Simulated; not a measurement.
# MoTe$_{2}$: 8 runs along one coordinate

System: MoTe$_{2}$ (P1, 6 atoms in the cell).
Method: DFT LDA, scalar-relativistic, plane waves, PAW, no spin polarisation.

The 8 runs differ only in the geometry, by a shift of atoms along one path in a fixed cell. The shift s is measured from run 5: Mo5 moves along the Cartesian direction (0.58, 0.58, 0.58). The structure derives from an entry of the Crystallography Open Database.

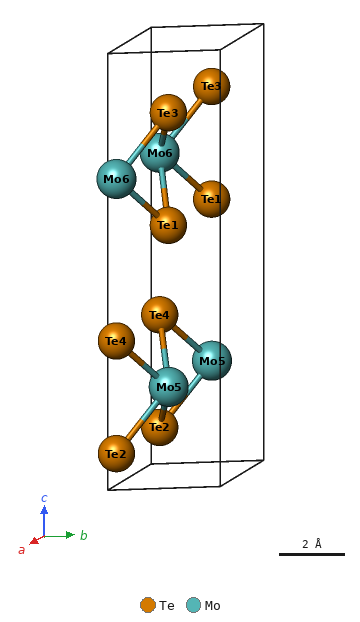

Figure 1. The structure of run 5 (ball-and-stick view of the cell of the calculation, repeated 2 × 1 × 1, seen slightly off an axis; atoms are numbered from 1 in the order of the input). An atom can appear more than once, as a periodic image.

### Input of run 5
```yaml
crystal:
  lattice:
    - [3.5181997508, 0.0, 0.0]
    - [-1.7590998754, 3.0468503597, 0.0]
    - [0.0, 0.0, 13.9736]
  atoms:
    - { symbol: Te, position: [0.3333333333, 0.6666666667, 0.621] }
    - { symbol: Te, position: [0.6666666667, 0.3333333333, 0.121] }
    - { symbol: Te, position: [0.3333333333, 0.6666666667, 0.879] }
    - { symbol: Te, position: [0.6666666667, 0.3333333333, 0.379] }
    - { symbol: Mo, position: [0.3419530156, 0.672976712, 0.2513758633] }
    - { symbol: Mo, position: [0.6666666667, 0.3333333333, 0.75] }
basis:
  ecutwfc: 420
kpoints:
  mp_grid: { grid: [12, 12, 2] }
hamiltonian:
  xc: lda
scf:
  occupations: { method: gaussian, width: 0.05 }
output:
  forces: true
  stress: true
  eigenvalues: true
```

Command:
```bash
dft run input.yaml --threads 2 --pin off --max-ram 5120MiB --backend cpu --events-out ev --progress --plain --runs-dir out
```

Run 2 differs from it as follows:
```diff
-    - { symbol: Mo, position: [0.3419530156, 0.672976712, 0.2513758633] }
+    - { symbol: Mo, position: [0.3160680839, 0.6540276269, 0.2472441416] }
```

### Results, with one run withheld

```csv
run,shift s of Mo5 (Å),"free energy per atom, from the lowest run given (meV)",pressure (GPa),gap on the mesh (eV),force along the path (eV/Å)
1,−0.1333,13.13,−2.82,0.67,1.632
2,−0.1000,?,?,?,?
3,−0.0666,1.11,−3.01,0.72,0.536
4,−0.0166,0.00,−3.03,0.73,−0.267
5,0.0000,1.11,−3.01,0.72,−0.532
6,0.0167,2.95,−2.98,0.71,−0.797
7,0.0334,5.54,−2.94,0.70,−1.062
8,0.0667,12.90,−2.83,0.67,−1.590
```

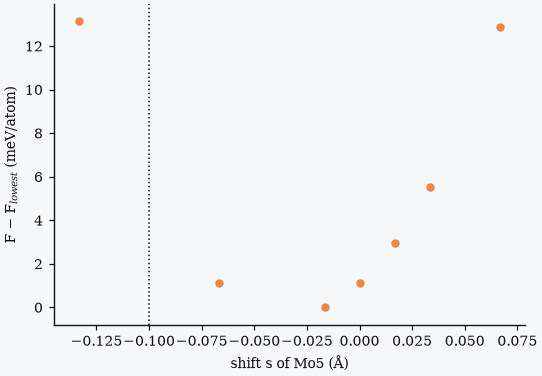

Figure 2. Free energy per atom of the runs given; the dotted line marks run 2.

Estimate the energy of run 2 from the others.

A cubic polynomial in the coordinate, fitted to the 7 runs given, misses them by at most 0.01 meV per atom. With x = s + 0.0142, it reads F = 0.11066 + 50.991 x + 1332.5 x² − 112.3 x³ (meV per atom). At run 2 it gives 5.62 meV per atom, and the run itself gives 5.61. The slope of the fit gives a force −dF/ds of 1.081 eV/Å along the path (summed over the atoms that move), and the printed forces give 1.080 eV/Å. The fit has its minimum at s = −0.0333 Å. The gap on the mesh lies between 0.67 eV (run 8) and 0.73 eV (run 4); run 2 has 0.70 eV. These are gaps of this functional on this mesh, which can miss the band edges; they aren't the measured gap.

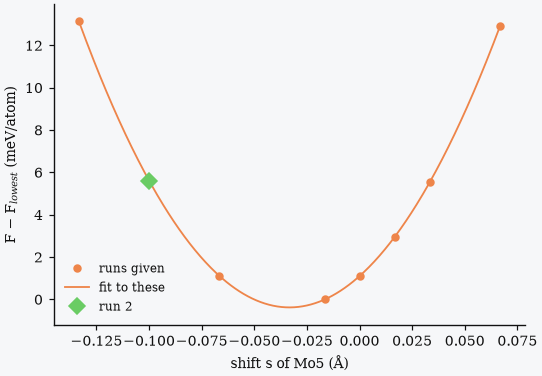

Figure 3. The fit and the withheld run.

### Output, shortened to warnings, some set-up lines, iterations and results (run 2)
```
Basis set: ecut = 420 eV, 2909 PW (Γ)
Symmetry: 1 space group operations
k-points: 148 of 288 (time reversal used)
Initial density: superposition of atomic densities (neutral atoms: chi_scale 0, normalization atom), corrected by the library's trained network
[...]
SCF iter   1: F=—  HF=-36996.179584 eV  |F-HF|=—  |Δ(HF+E_count)|=         —  Δρ=7.36e-3  dr2=6.54e-2  ethr=1.77e-3  ⟨swp⟩=7.6  Hψ=32411  notcnv=0  defer=3
SCF iter   2: F=—  HF=-36996.174343 eV  |F-HF|=—  |Δ(HF+E_count)|=   5.24e-3  Δρ=3.89e-3  dr2=1.73e-2  ethr=7.11e-5  ⟨swp⟩=2.2  Hψ=11985  notcnv=0  defer=294
SCF iter   3: F=—  HF=-36996.173090 eV  |F-HF|=—  |Δ(HF+E_count)|=   1.25e-3  Δρ=2.14e-3  dr2=5.32e-3  ethr=1.88e-5  ⟨swp⟩=2.1  Hψ=9353  notcnv=0  defer=183
SCF iter   4: F=—  HF=-36996.172759 eV  |F-HF|=—  |Δ(HF+E_count)|=   3.31e-4  Δρ=3.38e-4  dr2=1.79e-4  ethr=5.78e-6  ⟨swp⟩=1.5  Hψ=8529  notcnv=0  defer=183
SCF iter   5: F=—  HF=-36996.172767 eV  |F-HF|=—  |Δ(HF+E_count)|=   7.57e-6  Δρ=1.04e-4  dr2=4.63e-5  ethr=1.95e-7  ⟨swp⟩=2.0  Hψ=10483  notcnv=0  defer=183
SCF iter   6: F=—  HF=-36996.172768 eV  |F-HF|=—  |Δ(HF+E_count)|=   1.60e-6  Δρ=4.58e-5  dr2=5.47e-6  ethr=5.03e-8  ⟨swp⟩=2.0  Hψ=8792  notcnv=0  defer=183
SCF iter   7: F=—  HF=-36996.172769 eV  |F-HF|=—  |Δ(HF+E_count)|=   9.55e-7  Δρ=1.32e-5  dr2=4.72e-7  ethr=5.94e-9  ⟨swp⟩=1.7  Hψ=8185  notcnv=0  defer=183
SCF iter   8: F=-36996.172769 eV  HF=-36996.172769 eV  |F-HF|=5.65e-8  |Δ(HF+E_count)|=   1.04e-7  Δρ=4.78e-6  dr2=7.37e-8  ethr=1.09e-10  ⟨swp⟩=10.0  Hψ=32167  notcnv=0
SCF 1 converged in 8 iterations: F = -36996.172769 eV  dr2 = 7.37e-8
SCF converged after 8 iterations
Free energy (F): -36996.172769 eV
Harris-Foulkes:  -36996.172769 eV  (|F-HF|=5.65e-8)
Internal energy: -36996.172769 eV  (E = F + TS)
E sigma→0 (E₀):  -36996.172769 eV
Fermi energy:    12.533180 eV
--- Per-component energies (eV) ---
  E_band       = -1166.687876
  E_kinetic    = 1614.756919
  E_local      = -7436.649077  (includes V_loc(G=0)·N_el)
  E_nonlocal   = -920.550810
  E_hartree    = 4141.568877
  E_xc         = -862.214527
  E_vxc        = -879.394835  (∫ρ·V_xc dr)
  E_paw        = -24221.109235  (= ΣΔE_a)
  E_vpaw       = -1827.998300  (= ΣTr[D̂ρ^β])
  E_aug_tail   = -0.000674  (compensation charges beyond the density's cutoff)
  E_ewald      = -9315.634520
  E_core_change = 3.660277  (= ΣΔE_core)
  E_smearing   = -0.000000  (= −TS)
  E_closure    = 0.000000  (closes the sum)
  Σ components = -36996.172769   (vs F -36996.172769, Δ=0.00e0)
--- Forces (eV/Å), atoms counted from 1 ---
  atom   1  Te    -0.00209394    -0.00199925     0.29730041
  atom   2  Te    -0.29405531    -0.28473245    -0.14409741
  atom   3  Te    -0.00202919    -0.00193116    -0.28911551
  atom   4  Te    -0.24604989    -0.24017061    -0.63943790
  atom   5  Mo     0.54684661     0.53148250     0.79271687
  atom   6  Mo    -0.00262172    -0.00265234    -0.01737979
  max |Σ_I F_I| component: 1.33e-5 eV/Å
--- Stress (GPa, compression-positive) ---
       -2.720782       0.257929       0.069923
        0.257929      -3.242824       0.063787
        0.069923       0.063787      -2.855680
  P = ⅓ Tr σ = -2.9398 GPa (-29.398 kbar)
```

Run times: 8 timed runs behind this (LDA single point; inputs of 6 atoms) took 61 to 72 s of wall time each (median 64 s), on 2 threads of Arm Neoverse V1. The hosts were shared, so the times are rough. The program was a development build.
